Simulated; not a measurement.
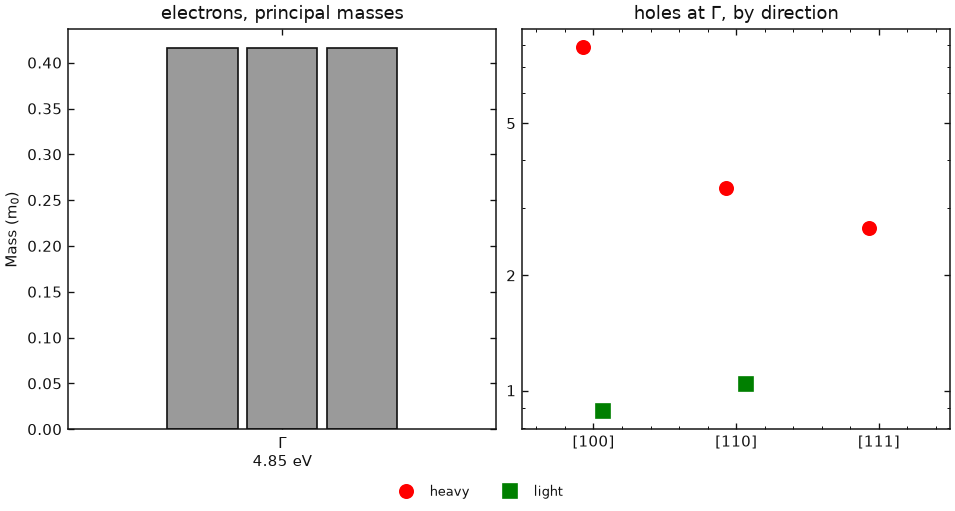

Effective masses at the band extrema of rocksalt RbCl, space group Fm-3m (No. 225), 2 atoms in the primitive cell, in a cell relaxed beforehand (cubic a = 6.548 Å), in units of the free-electron mass, from finite differences of the levels. Left, the three principal masses of each conduction valley, with its energy above the valence top; right, the masses of the bands that meet at the valence top. The light hole along [111] is left out. Each mass comes from the mean inverse mass of a pair of spin states, which spin-orbit coupling splits away from the extremum where the crystal has no centre of inversion.

PBEsol, all-electron LAPW, spin-orbit coupling, no magnetisation, 6×6×6 k mesh.

Hole masses: heavy 7.91 and light 0.883 along [100], heavy 2.67 along [111].

### Estimate the light-hole mass along [111] from the Luttinger form.

Along [100] the inverse masses are γ1 ∓ 2γ2, so γ1 = 0.63 and γ2 = 0.25. Along [111] they are γ1 ∓ 2γ3 and add up to 2γ1, which gives a light mass of 1.13. The run gives 1.13, and γ3 = 0.13.

### What are the masses of the lowest valley?

It lies at Γ, 4.85 eV above the valence top, and is isotropic with m* = 0.416.

Not shown: a further valence band at Γ, 0.137 eV under the top.

LDA, GGA and most meta-GGA functionals understate gaps. An understated gap makes light masses too light.

Cost: the run behind this (2 atoms in its input) took 11 s on one thread of Intel Xeon 6975P-C (Granite Rapids), with a peak memory of 0.37 GiB. Command: `dft run input.yaml --threads 1 --pin off --max-ram 3072MiB --backend cpu --events-out ev --progress --plain --runs-dir out`. The host was shared, so the time is rough. The program was a development build.
